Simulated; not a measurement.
System: CuPd (space group R-3m).

How it was computed, with an electronic-structure code: plane-wave DFT, no spin polarisation; energies at scaled volumes of the given cell, shape and fractions fixed, counted from the fit's minimum, third-order Birch-Murnaghan fit. All runs: no spin polarisation.

k mesh 8×8×8; occupations Fermi–Dirac; smearing width 0.05 eV; potentials built-in PAW; wave cutoff 420 eV; density cutoff 1680 eV.

Predict the energy against volume, with one curve for each functional. The cases: PBE0; HSE06.

The fitted equilibrium volumes, smallest first, are HSE06 13.644, PBE0 13.660 Å³/atom. The fitted bulk moduli, smallest first, are HSE06 150.8, PBE0 163.1 GPa.

PBE0:
```json
{"volume (Å³/atom)": "12.60", "energy (meV/atom)": "46.82"}
{"volume (Å³/atom)": "12.87", "energy (meV/atom)": "25.32"}
{"volume (Å³/atom)": "13.14", "energy (meV/atom)": "10.60"}
{"volume (Å³/atom)": "13.41", "energy (meV/atom)": "2.48"}
{"volume (Å³/atom)": "13.68", "energy (meV/atom)": "0.00"}
```

HSE06:
```json
{"volume (Å³/atom)": "12.60", "energy (meV/atom)": "44.24"}
{"volume (Å³/atom)": "12.87", "energy (meV/atom)": "23.29"}
{"volume (Å³/atom)": "13.14", "energy (meV/atom)": "9.50"}
{"volume (Å³/atom)": "13.41", "energy (meV/atom)": "1.99"}
{"volume (Å³/atom)": "13.68", "energy (meV/atom)": "0.03"}
{"volume (Å³/atom)": "13.94", "energy (meV/atom)": "2.98"}
{"volume (Å³/atom)": "14.21", "energy (meV/atom)": "10.22"}
```

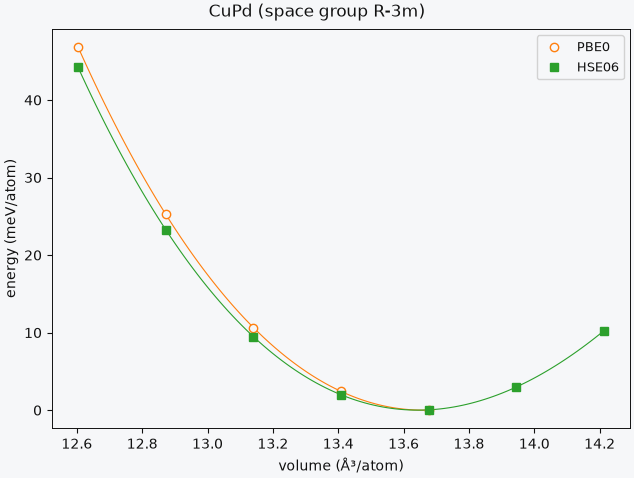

Caveats: coarse k mesh; the fit and the printed pressures don't fully agree, or the minimum lies near the end of the range (PBE0); shape and atomic fractions are frozen while scaling, which makes layered, chain and framework solids too stiff.

Wall time of the runs with 2 atoms in the input: HSE06 single point (7 runs), 28 to 45 s each on one NVIDIA H100 GPU, with 2 threads; PBE0 single point (5 runs), 48 s to 2.1 min each on one NVIDIA H100 GPU, with 2 threads; HSE06 equation of state, 3.9 min on 2 threads; PBE0 equation of state, 7.4 min on 2 threads. They ran on 2 threads of AMD EPYC 7R13 (Zen 3), plus one NVIDIA H100 GPU for 12 of the runs. Each time covers all that its run computed. The hosts were shared, and the program was a development build.
